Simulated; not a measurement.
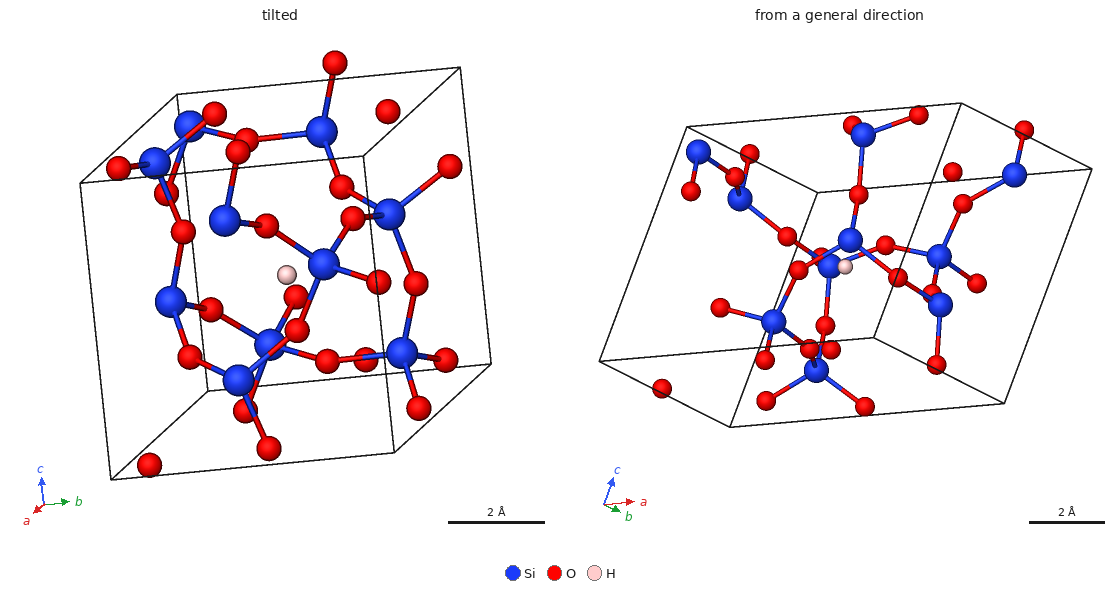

Ball-and-stick drawing of the structure, looking slightly off an axis and from a general direction. Atoms at the boundary of the supercell (the box) are drawn once for each face, edge or corner they touch. The host is SiO2, in a cell of 27 sites, and the cell is neutral.

What imperfection does the supercell contain?

An interstitial hydrogen atom. It has no bonds drawn to it.

Method used: DFT PBE, scalar-relativistic, plane waves, PAW. It ran with an energy cutoff of 420 eV, a 2×2×2 sampling of the Brillouin zone, Gaussian smearing of 0.01 eV, collinear spins.

Does the defective cell carry a moment?

Yes, a net moment of 1.0 μB per cell in this solution.

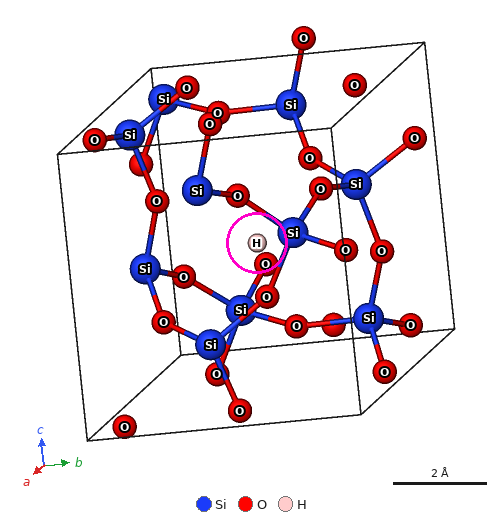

The same cell with a ring at the defect's site.

The atoms were relaxed in the host's cell with DFT PBE, scalar-relativistic, plane waves, PAW.

The PBE relaxation behind this (28 atoms in its input) took 60 s on 4 threads of Intel Xeon Platinum 8375C (Ice Lake), with a peak memory of 1.1 GiB. The machine was shared with other jobs. The program was a development build.
